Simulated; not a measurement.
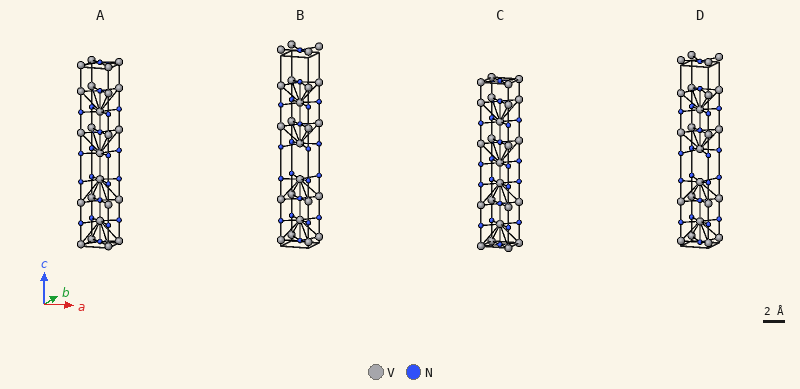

4 geometries from one relaxation of an interface cell of composition VN, in shuffled order. Style: ball-and-stick. Shown: the cell of the calculation, slightly off an axis.

Case: antiphase boundary on (0 0 1), species swapped.

All numbers below come from DFT PBE, scalar-relativistic, plane waves, PAW. Settings: plane-wave cutoff 420 eV; k-point mesh 12 × 12 × 2; occupations gaussian; smearing width 0.1 eV; no spin polarisation; cell relaxed at fixed a, b, alpha, beta, gamma; force threshold 0.02 eV/Å; at most 45 steps.

Put them in the order of the run, from the start to the converged end.

C, A, D, B. They are steps 0, 2, 4, 15, at +5.395 eV per cell of the calculation, +1.455 eV per cell of the calculation, +0.555 eV per cell of the calculation relative to the last. The largest moves relative to the cell, 0.61 Å, are those of V atoms. By element the largest moves are V 0.61 Å, N 0.40 Å. The volume changes by +16.2 %, with a = b unchanged at 2.911 Å, c 16.466 → 19.133 Å (+16.2 %). Among the contacts that change: V–V 2.058 → 3.613 Å, V–V 2.911 → 2.776 Å, V–V 2.911 → 3.035 Å, N–V 2.058 → 1.938 Å. Near contacts open: V–V (2.06 → 3.61 Å). Among the angles between lasting bonds that change: V–N–V 180.0° → 168.2°, V–N–V 90.0° → 84.1°, V–N–V 180.0° → 175.8°. The energy falls by 5.395 eV per cell of the calculation in 12 accepted moves (15 points after the start). Largest force component: 3.4 eV/Å at the start, 0.0017 eV/Å at the end. The pressure goes from 8.41 to −9.78 GPa. At 3 points the geometry stayed and the basis and grid were re-selected for the new cell (energy shift of 0.205 eV per cell of the calculation at most each time).

Time and hardware: a run of the PBE cell relaxation behind this (16 atoms in its input) took 5.4 min (wall time) on 2 threads of Intel Xeon Platinum 8488C (Sapphire Rapids), with a peak memory of 0.97 GiB. The command was `dft run input.yaml --threads 2 --pin off --max-ram 5120MiB --backend cpu --events-out ev --progress --plain --runs-dir out`. The host was shared with other jobs. The program was a development build.
